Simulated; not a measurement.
## Single-point calculation of PbI₂

The run: single-point calculation of PbI₂ (slab, 12 atoms in the cell). Method and program: DFT, PBE, dispersion d3bj, plane waves, PAW.

The structure derives from an entry of the Crystallography Open Database.

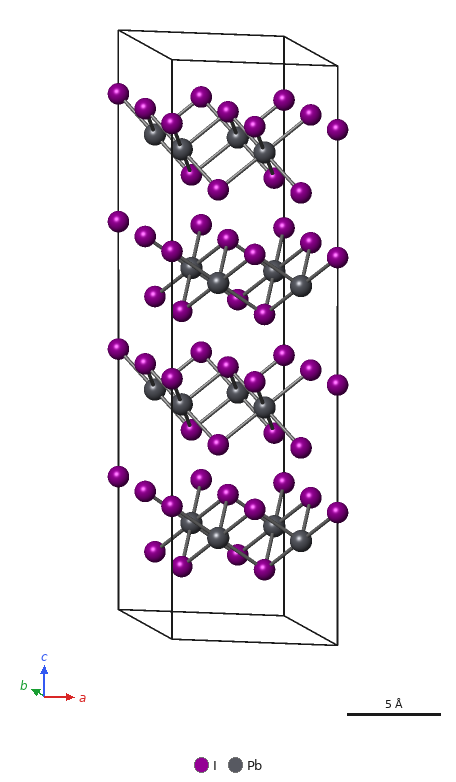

Figure 1. The structure (ball-and-stick view of the 2 × 2 repeat of the cell, with the vacuum cut short, seen slightly off an axis). Near neighbours in the crystal (not all of them lie inside the picture): I has 3 Pb at 3.24 to 3.25 Å; Pb has 6 I at 3.24 to 3.25 Å.

Input file:
```yaml
crystal:
  lattice:
    - [4.5572839502, 0.0, 0.0]
    - [-2.2786419751, 3.9467236732, 0.0]
    - [0.0, 0.0, 39.7594347059]
  atoms:
    - { symbol: I, position: [0.3333333333, 0.6666666667, 0.1880273777] }
    - { symbol: Pb, position: [0.6666666667, 0.3333333333, 0.235835972] }
    - { symbol: I, position: [0.0, 0.0, 0.2834788213] }
    - { symbol: I, position: [0.6666666667, 0.3333333333, 0.364509045] }
    - { symbol: Pb, position: [0.3333333333, 0.6666666667, 0.4120425647] }
    - { symbol: I, position: [0.0, 0.0, 0.459593808] }
    - { symbol: I, position: [0.3333333333, 0.6666666667, 0.5404056737] }
    - { symbol: Pb, position: [0.6666666667, 0.3333333333, 0.5879349448] }
    - { symbol: I, position: [0.0, 0.0, 0.635490342] }
    - { symbol: I, position: [0.6666666667, 0.3333333333, 0.716520692] }
    - { symbol: Pb, position: [0.3333333333, 0.6666666667, 0.7641486049] }
    - { symbol: I, position: [0.0, 0.0, 0.8119619987] }
basis:
  ecutwfc: 420
kpoints:
  mp_grid: { grid: [6, 6, 1] }
hamiltonian:
  xc: pbe
  dispersion: d3bj
scf:
  occupations: { method: gaussian, width: 0.05 }
  max_iter: 50
output:
  forces: true
  eigenvalues: true
efield:
  axis: 3
  dipole_correction: true
  ramp_width: 0.04
accuracy: [1, 2]
```

Hardware: 4 threads of Intel Xeon @ 2.60GHz (Ice Lake), 24 GiB of memory available, shared host.

Command:
```bash
dft run input.yaml --threads 4 --pin off --max-ram 10240MiB --backend cpu --events-out ev --progress --plain --runs-dir out
```

What the program printed:
```
Error: YAML parse error: error: line 36 column 11: expected string scalar
  --> <input>:36:11
   |
34 |   dipole_correction: true
35 |   ramp_width: 0.04
36 | accuracy: [1, 2]
   |           ^ expected string scalar
```

What the run reported:

| quantity | value |
| --- | --- |
| outcome | refused by the program |

This input holds a deliberate fault: a value of the wrong type (`accuracy`). The program refused the input: “YAML parse error: error: line 36 column 11: expected string scalar --> <input>:36:11 | 34 | dipole_correction: true 35 | ramp_width: 0.04 36 | accuracy: [1, 2] | ^ expected string scalar”

The run behind this (12 atoms in its input) lasted 0.03 s of wall time on 4 threads of Intel Xeon at 2.6 GHz (Ice Lake). The machine was shared, and the program was a development build.
